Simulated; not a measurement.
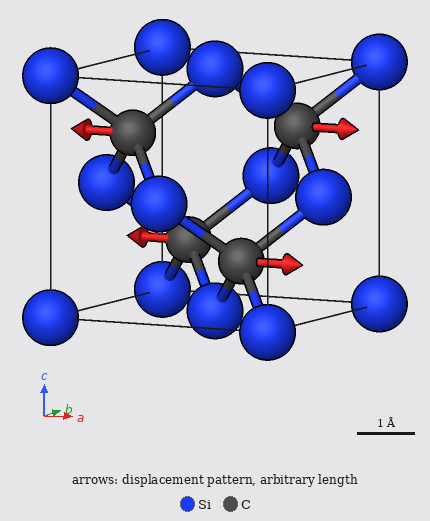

Phonons of crystalline SiC, space group F-43m (No. 216), at the zone centre of a doubled cell. The levels lie at 378 (×2), 644, 764 (×2), 799 (×3), 834 cm⁻¹. One mode is drawn. The red arrows are the displacements of the atoms (eigenvector over the root of the mass), of arbitrary overall length and sign. Style: ball-and-stick. Shown: the conventional cell (2 times the calculation's cell), from a free direction. Lengths and directions refer to the drawn axes.

Level of theory: DFT r2SCAN, scalar-relativistic, plane waves, PAW. (plane-wave cutoff 500 eV; k-point mesh 10 × 10 × 6; occupations gaussian; smearing width 0.05 eV; no spin polarisation)

Frequencies are those without the non-analytic (LO–TO) term.

To which level does it belong?

Answer. The level at 834 cm⁻¹. This is a non-degenerate mode, the highest level (the three translations aside). The Si atoms stay at rest; atoms of one kind move against one another, with no net shift of their sublattice. It changes sign from one half of the doubled cell to the other: it belongs to the zone boundary, q = (0, 1/2, 1/2) in the reciprocal vectors of the undoubled cell.

The r2SCAN phonon run behind this took 43 s on 2 threads of Arm Neoverse V2, with a peak memory of 0.68 GiB. The command was `dft run input.yaml --threads 2 --pin off --max-ram 5120MiB --backend cpu --events-out ev --progress --plain --runs-dir out`. The host was shared with other jobs. The program was a development build.
